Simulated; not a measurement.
The structure in question:

```yaml
crystal:
  lattice:
    - [3.62107, 0.00000, 0.00000]
    - [0.00000, 3.62107, 0.00000]
    - [0.00000, 0.00000, 5.28246]
  atoms:
    - { symbol: Zr, position: [0.00000, 0.00000, 0.00000] }
    - { symbol: Zr, position: [0.50000, 0.50000, 0.50000] }
    - { symbol: O, position: [0.00000, 0.50000, 0.17007] }
    - { symbol: O, position: [0.00000, 0.50000, 0.67007] }
    - { symbol: O, position: [0.50000, 0.00000, 0.32993] }
    - { symbol: O, position: [0.50000, 0.00000, 0.82993] }
```

> What would you see if this were drawn?

The structure is one of ZrO$_{2}$. It belongs to space group P4_2/nmc (No. 137) and has a primitive tetragonal lattice. The cell comprises 2 formula units: 2 Zr, 4 O. Within bonding distance, the neighbour counts come to Zr 8 and O 4. Some metal-metal contacts may not be counted.

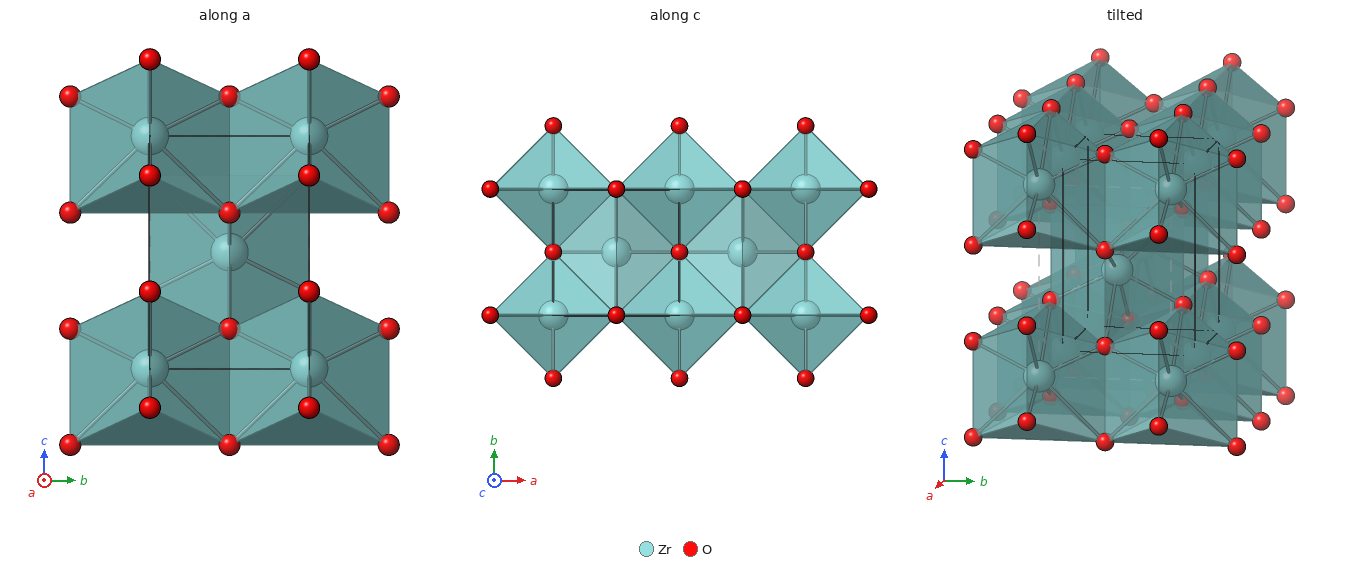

View along the a axis, along the c axis and slightly off an axis, drawn as a polyhedral model. Solid lines give the conventional unit cell, repeated here 2×1×1 times. A few atoms beyond the faces are included.

The starting point was a structure as deposited in the Crystallography Open Database. The cell was then strained or its atoms displaced on purpose. The program was used for an electronic-structure calculation on it.

At this level of theory the cell isn't at rest (compressed, at 8 GPa and forces up to 0.8 eV/Å), so its distances can differ from those at equilibrium, the more so the softer the solid.

Cost: the PBE single point behind this (6 atoms in its input) took 1.3 s on 2 threads of Intel Xeon Platinum 8488C (Sapphire Rapids), with a peak memory of 0.43 GiB. Launch command: `dft run input.yaml --threads 2 --pin off --max-ram 5120MiB --backend cpu --events-out ev --progress --plain --runs-dir out`. The host was shared, and the program was a development build.
